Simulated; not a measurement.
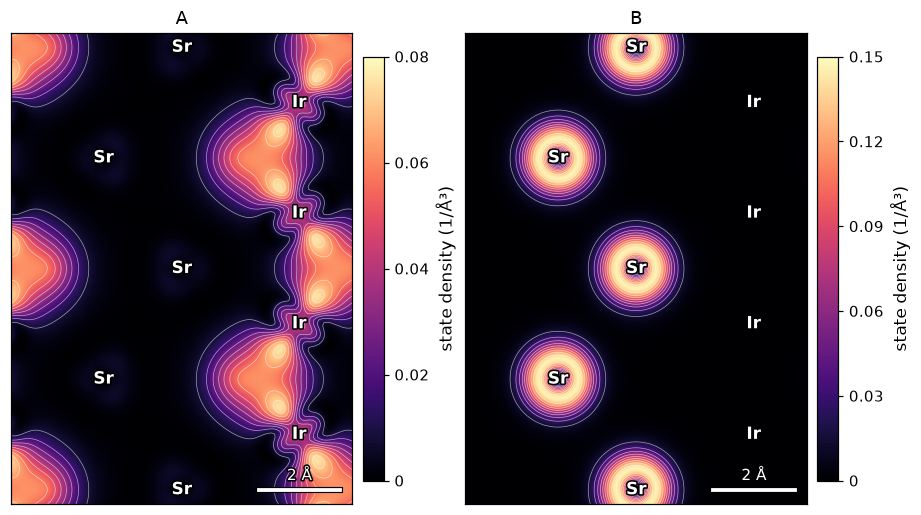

SrIr2: densities of the states in two energy windows, on the (011) plane of the conventional cell.

Space group Fd-3m; the calculation finds a residual pressure of about 3 GPa at this fixed cell. Spin-orbit coupling, left out here, splits and shifts the levels of such heavy elements, by tenths of an eV up to several eV.

Theory: DFT PBE, scalar-relativistic, plane waves, PAW.

In a PAW calculation such maps are meaningful between the atoms, not at the nuclei.

```xyz
24
Lattice="7.7000 0.0000 0.0000 0.0000 7.7000 0.0000 0.0000 0.0000 7.7000" Properties=species:S:1:pos:R:3 pbc="T T T"
Sr    3.8500    0.0000    0.0000
Sr    0.0000    3.8500    0.0000
Sr    0.0000    0.0000    3.8500
Sr    3.8500    3.8500    3.8500
Sr    5.7750    1.9250    1.9250
Sr    1.9250    5.7750    1.9250
Sr    1.9250    1.9250    5.7750
Sr    5.7750    5.7750    5.7750
Ir    0.9625    0.9625    0.9625
Ir    4.8125    4.8125    0.9625
Ir    4.8125    0.9625    4.8125
Ir    0.9625    4.8125    4.8125
Ir    0.9625    2.8875    2.8875
Ir    4.8125    6.7375    2.8875
Ir    4.8125    2.8875    6.7375
Ir    0.9625    6.7375    6.7375
Ir    2.8875    2.8875    0.9625
Ir    6.7375    6.7375    0.9625
Ir    6.7375    2.8875    4.8125
Ir    2.8875    6.7375    4.8125
Ir    2.8875    0.9625    2.8875
Ir    6.7375    4.8125    2.8875
Ir    6.7375    0.9625    6.7375
Ir    2.8875    4.8125    6.7375
```

Question: Match the panels to the energy ranges (zero at the Fermi level): −16.6 to −15.7 eV and −8.1 to −5.4 eV.

Answer: Panel A: −8.1 to −5.4 eV, the lower third of the occupied valence band, mainly Ir 6s (55 %) and Ir 5d (40 %).
Panel B: −16.6 to −15.7 eV, a separate group of bands (semicore or deep states), mainly Sr 4p (over 95 %).
The characters are Löwdin shares on a minimal set of atomic orbitals.

The run took 11 s on 2 threads of Arm Neoverse V1 (shared host), peak memory 0.49 GiB.
